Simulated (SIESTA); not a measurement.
# A series of single points on BaO

System: BaO (Fm-3m, 2 atoms in the cell).
Method: Kohn-Sham DFT of a periodic cell, PBEsol, PseudoDojo 0.4 standard, converted to PSML, no spin polarisation (SIESTA 5.4.2).

The 7 runs differ only in the geometry, by an even scaling of the cell at fixed fractional positions. The structure derives from an entry of the Crystallography Open Database.

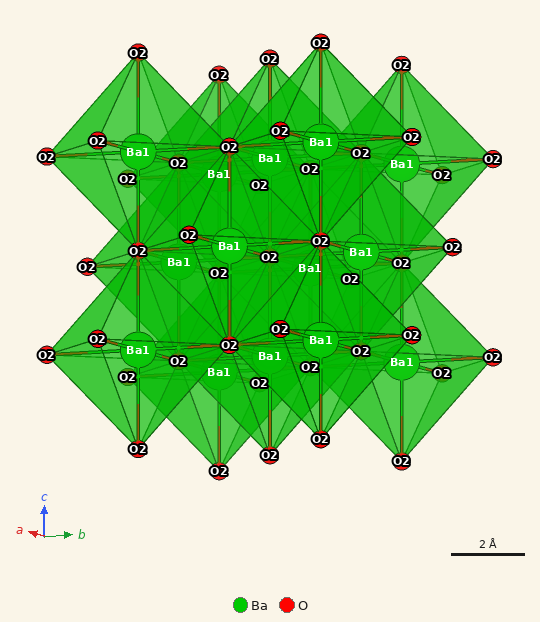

Figure 1. The structure of run 4 (polyhedral view of the cell 4 times as large as that of the calculation, set on its symmetry axes, seen at an oblique angle; polyhedra are completed across the faces of the cell; atoms are numbered from 1 in the order of the input). An atom can appear more than once, as a periodic image.

**Input of run 4**
```
SystemName                      BaO
SystemLabel                     BaO
NumberOfSpecies                 2
NumberOfAtoms                   2
%block ChemicalSpeciesLabel
  1  56 Ba
  2   8 O
%endblock ChemicalSpeciesLabel

LatticeConstant                 1.0 Ang
%block LatticeVectors
     0.0000000000     2.7500000000     2.7500000000
     2.7500000000     0.0000000000     2.7500000000
     2.7500000000     2.7500000000     0.0000000000
%endblock LatticeVectors
AtomicCoordinatesFormat         Fractional
%block AtomicCoordinatesAndAtomicSpecies
     0.0000000000     0.0000000000     0.0000000000  1  Ba
     0.5000000000     0.5000000000     0.5000000000  2  O
%endblock AtomicCoordinatesAndAtomicSpecies

%block kgrid.MonkhorstPack
    8   0   0  0.0
    0   8   0  0.0
    0   0   8  0.0
%endblock kgrid.MonkhorstPack
XC.Functional                   GGA
XC.Authors                      PBEsol
PAO.BasisSize                   DZP
PAO.EnergyShift                 0.003 Ry
Mesh.Cutoff                     800 Ry
OccupationFunction              FD
ElectronicTemperature           0.05 eV
MaxSCFIterations                120
SCF.MustConverge                false
SCF.Mixer.Method                Pulay
SCF.Mixer.Weight                0.25
SCF.Mixer.History               8
SCF.DM.Tolerance                5.0e-05
SCF.H.Tolerance                 1.0e-03 eV
WriteForces                     true
Charge.Mulliken                 end
%block PAO.Basis
  Ba 5
  n=5 0 2
    4.395 0.000
  n=6 0 2
    9.500 0.000
  n=5 1 2
    5.243 0.000
  n=6 1 1
    9.500
  n=5 2 1
    7.000
%endblock PAO.Basis
```

Command:
```bash
siesta BaO.fdf > BaO.out 2>&1
```

Run 5 differs from it as follows:
```diff
-     0.0000000000     2.7500000000     2.7500000000
-     2.7500000000     0.0000000000     2.7500000000
-     2.7500000000     2.7500000000     0.0000000000
+     0.0000000000     2.7682124513     2.7682124513
+     2.7682124513     0.0000000000     2.7682124513
+     2.7682124513     2.7682124513     0.0000000000
```

**Results, with one run withheld**

```tsv
run	volume per atom (Å³)	free energy per atom, from the lowest run given (meV)	pressure (GPa)	gap on the mesh (eV)
1	19.549	26.73	6.74	1.52
2	19.965	12.35	4.41	1.61
3	20.381	3.65	2.33	1.69
4	20.797	0.00	0.51	1.77
5	21.213	?	?	?
6	21.629	5.85	−2.63	1.91
7	22.045	14.38	−3.92	1.97
```

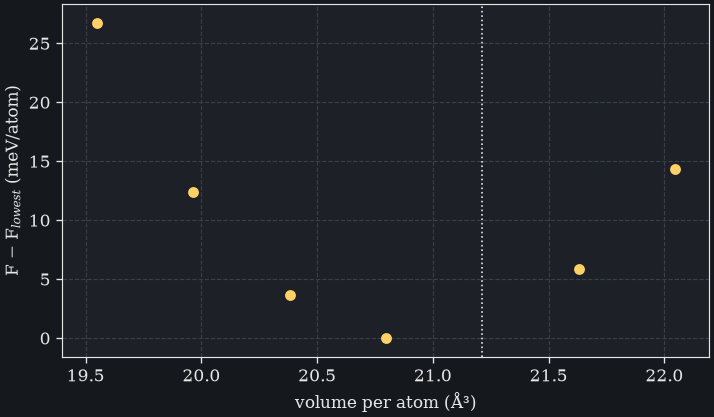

Figure 2. Free energy per atom of the runs given; the dotted line marks run 5.

Estimate the energy of run 5 from the others.

A cubic polynomial in V^(−2/3) (the Birch–Murnaghan form), fitted to the 6 runs given, misses them by at most 0.01 meV per atom. With x = V^(−2/3) − 0.13266 Å⁻², it reads F = 0.45725 + 1347.1 x + 7.2256e+05 x² + 1.9007e+06 x³ (meV per atom). At run 5 it gives 0.91 meV per atom, and the run itself gives 0.88. The slope of the fit gives a pressure −dF/dV of −1.15 GPa there, and the run prints −1.15 GPa. The fit has its minimum at 20.917 Å³ per atom, where V d²F/dV² gives 84.7 GPa: the bulk modulus at this level, since symmetry fixes the shape and the positions. The gap on the mesh goes, without turning, from 1.52 eV in run 1 to 1.97 eV in run 7; run 5 has 1.85 eV. These are gaps of this functional on this mesh, which can miss the band edges; they aren't the measured gap.

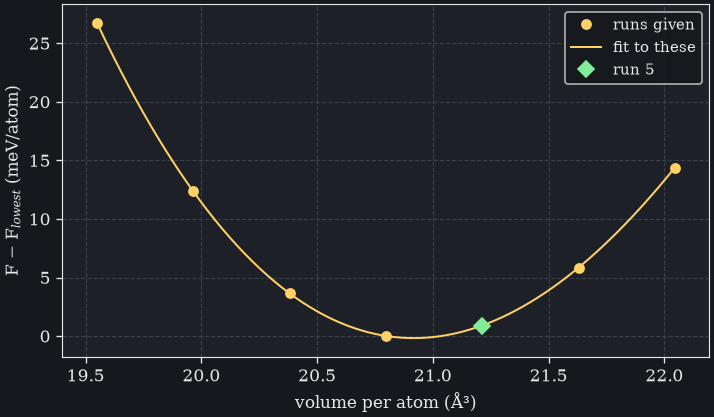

Figure 3. The fit and the withheld run.

**Some lines of the output (run 5)**
```
[...]
outcell: Cell volume (Ang**3)        :     42.4256
stepf: Fermi-Dirac step function
siesta: Etot    =     -1211.219375
siesta: FreeEng =     -1211.219375
        iscf     Eharris(eV)        E_KS(eV)     FreeEng(eV)     dDmax    Ef(eV) dHmax(eV)
siesta: E_KS(eV) =            -1215.5909
siesta: E_KS - E_eggbox =     -1215.5909
siesta: Etot    =     -1215.590932
siesta: FreeEng =     -1215.590932
siesta:         Fermi =      -7.195955
siesta: Cell volume =         42.425625 Ang**3
    Orbital volume contribution        =           2.407048 eV
```

Notes: Points of doubt noted for this run: mulliken charges of long orbitals. With a small basis of atomic orbitals these values can differ much from converged plane-wave results.

Cost: 7 timed runs behind this (PBEsol single point; inputs of 2 atoms) took 37 to 46 s of wall time each (median 42 s), on one thread of Arm Neoverse V1. The hosts were shared, so the times are rough.
